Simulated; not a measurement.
```
CELL_PARAMETERS angstrom
3.79006 0.00000 0.00000
-1.89503 3.28229 0.00000
0.00000 0.00000 7.10859
ATOMIC_POSITIONS crystal
Sr 0.00000 0.00000 0.00000
Mn 0.33333 0.66667 0.61064
Mn 0.66667 0.33333 0.38936
P 0.33333 0.66667 0.29301
P 0.66667 0.33333 0.70699
```

Space group P-3m1; a structure from a database of computed crystals, not necessarily the ambient phase; spin-polarised.

Level of theory: Kohn-Sham DFT of a periodic cell, RPBE with D4, built-in PAW.

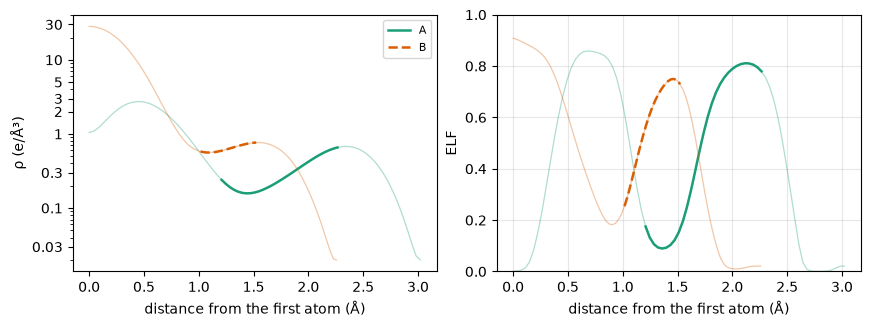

SrMn$_{2}$P$_{2}$. Valence pseudo-density and electron localisation function along straight lines between neighbouring atoms. Thin, pale parts lie inside the atomic spheres.

The density is the valence pseudo-density of a PAW calculation; it isn't the true density close to the nuclei.

### Which curve belongs to which contact (Mn–P and Sr–P)? The first atom named is at distance zero.

Curve A: Sr–P (3.02 Å): the density is about 0.16 e/Å³ at the midpoint; the ELF peaks at about 0.80 in the valence shell of P, 0.9 Å from its nucleus, and drops to about 0.10 between the two atoms; no localised pair shows between them. Curve B: Mn–P (2.26 Å): the density is about 0.56 e/Å³ at the midpoint; the ELF peaks at about 0.75 in the valence shell of P, 0.8 Å from its nucleus, and is about 0.45 at the midpoint.

Cost: the RPBE+D4 cell relaxation behind this (5 atoms in its input) took 32 s of wall time on 2 threads of Intel Xeon Platinum 8375C (Ice Lake), with a peak memory of 0.59 GiB. The command was `dft run input.yaml --threads 2 --pin off --max-ram 5632MiB --backend cpu --events-out ev --progress --plain --runs-dir out`. The host was shared, so the time is rough. The program was a development build.
